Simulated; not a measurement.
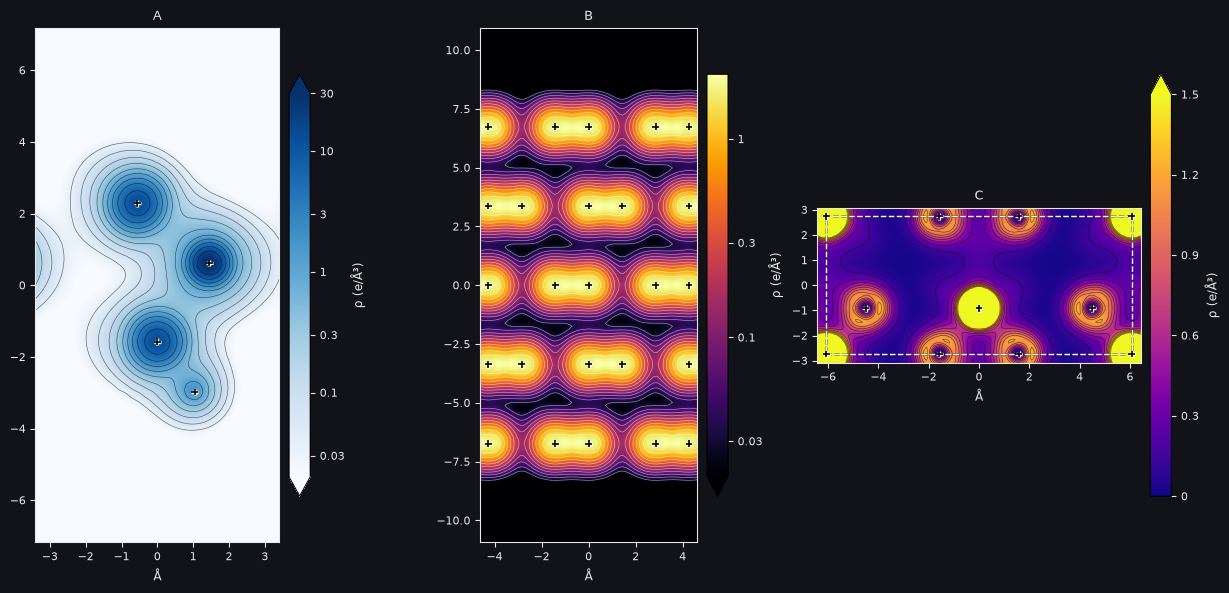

The valence electron density of 3 systems, each on a plane through atoms (crosses mark nuclei in the plane).

Computed with DFT PBE+D3(BJ), scalar-relativistic, plane waves, PAW.

System 1: C (slab), the (110) plane of the calculation cell, a cut from vacuum to vacuum. 

```cif
data_structure
_symmetry_space_group_name_H-M 'P 1'
_symmetry_Int_Tables_number 1
_cell_length_a 2.4650
_cell_length_b 2.4650
_cell_length_c 28.4769
_cell_angle_alpha 90.000
_cell_angle_beta 90.000
_cell_angle_gamma 120.000
_cell_volume 149.85
loop_
_atom_site_label
_atom_site_type_symbol
_atom_site_fract_x
_atom_site_fract_y
_atom_site_fract_z
_atom_site_occupancy
C1 C 0.00000 0.00000 0.26337 1
C2 C 0.66667 0.33333 0.26337 1
C3 C 0.00000 0.00000 0.38169 1
C4 C 0.33333 0.66667 0.38169 1
C5 C 0.00000 0.00000 0.50000 1
C6 C 0.66667 0.33333 0.50000 1
C7 C 0.00000 0.00000 0.61831 1
C8 C 0.33333 0.66667 0.61831 1
C9 C 0.00000 0.00000 0.73663 1
C10 C 0.66667 0.33333 0.73663 1
```

System 2: WS₂, the (110) plane of the conventional cell. Space group P6₃/mmc; a cell that goes back to a database of computed crystals (as listed there, or changed since), not necessarily the ambient phase.

```
W S
1.0
     3.15415    0.00000    0.00000
    -1.57708    2.73157    0.00000
     0.00000    0.00000   12.14778
W S
2 4
Direct
  0.33333 0.66667 0.75017
  0.66667 0.33333 0.24983
  0.33333 0.66667 0.12021
  0.66667 0.33333 0.62054
  0.33333 0.66667 0.37946
  0.66667 0.33333 0.87979
```

System 3: In₃As₃H₂ (slab), the (100) plane of the calculation cell, a cut from vacuum to vacuum. Relaxed with some atoms or directions held in place (force components of up to 0.6 eV/Å remain).

### Match each panel to its system.

Panel A is system 3, In₃As₃H₂: the plane holds In, As and H. In–H (1.75 Å): the density is about 0.97 e/Å³ at the midpoint. Panel B is system 1, C: the plane holds C. C–C (1.42 Å): ρ is about 2 e/Å³ halfway. Panel C is system 2, WS₂: the plane holds W and S. W–S (2.41 Å): ρ is about 0.63 e/Å³ halfway.

Wall-clock times: PBE+D3(BJ) single point (2 runs, 6 to 10 atoms), 24 to 92 s each on one thread; PBE+D3(BJ) relaxation (16 atoms), 2.3 min on 4 threads. They ran on various AMD EPYC, Arm Neoverse and Intel Xeon processors. Launch command of the longest: `dft run input.yaml --threads 4 --pin off --max-ram 10240MiB --backend cpu --events-out ev --progress --plain --runs-dir out`. Each time covers all that its run computed. The hosts were shared, so the times are rough. The program was a development build.
